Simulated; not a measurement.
Structure data:

```cif
data_structure
_symmetry_space_group_name_H-M 'I 4/m m m'
_symmetry_Int_Tables_number 139
_cell_length_a 3.1218
_cell_length_b 3.1218
_cell_length_c 8.4450
_cell_angle_alpha 90.000
_cell_angle_beta 90.000
_cell_angle_gamma 90.000
_cell_volume 82.30
loop_
_atom_site_label
_atom_site_type_symbol
_atom_site_symmetry_multiplicity
_atom_site_Wyckoff_symbol
_atom_site_fract_x
_atom_site_fract_y
_atom_site_fract_z
_atom_site_occupancy
Al1 Al 4 e 0.50000 0.50000 0.15909 1
Ru1 Ru 2 a 0.00000 0.00000 0.00000 1
```

What does this file describe?

Answer. It has the composition Al2Ru. The atoms follow space group I4/mmm (No. 139); the Bravais lattice is body-centred tetragonal. Cell content 4 Al, 2 Ru; Z = 2. With all contacts inside bonding distance counted, the coordination numbers are Al 10 and Ru 10. Some metal-metal contacts may not be counted.

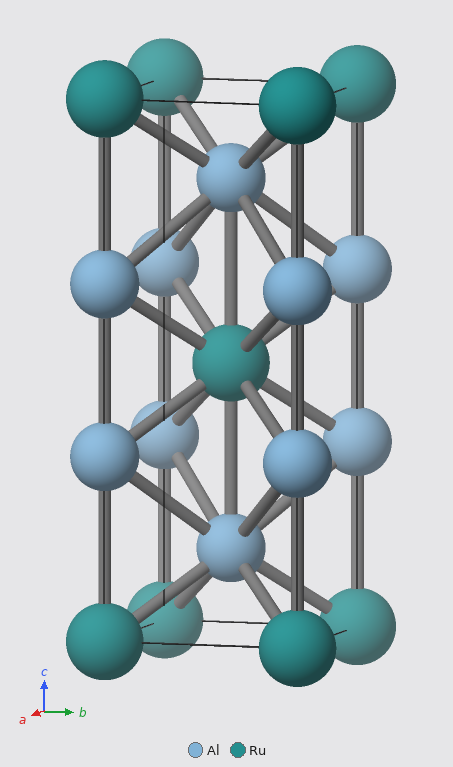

Ball-and-stick representation of a periodic structure, projected slightly off an axis. The wireframe shows the conventional unit cell.

Starting structure: a structure listed in the Materials Project. Earlier steps of the study, as a rule a relaxation of our own, may have changed the cell and positions, so they can lie some per cent off the listed ones. A calculation with the program used it as input.

A run of the r2SCAN single point behind this (9 atoms in its input) took 2 min of wall time on one thread of Intel Xeon 6975P-C (Granite Rapids), with a peak memory of 1.5 GiB. The command was `dft run input.yaml --threads 1 --pin off --max-ram 2560MiB --backend cpu --events-out ev --progress --plain --runs-dir out`. The host was shared with other jobs. The program was a development build.
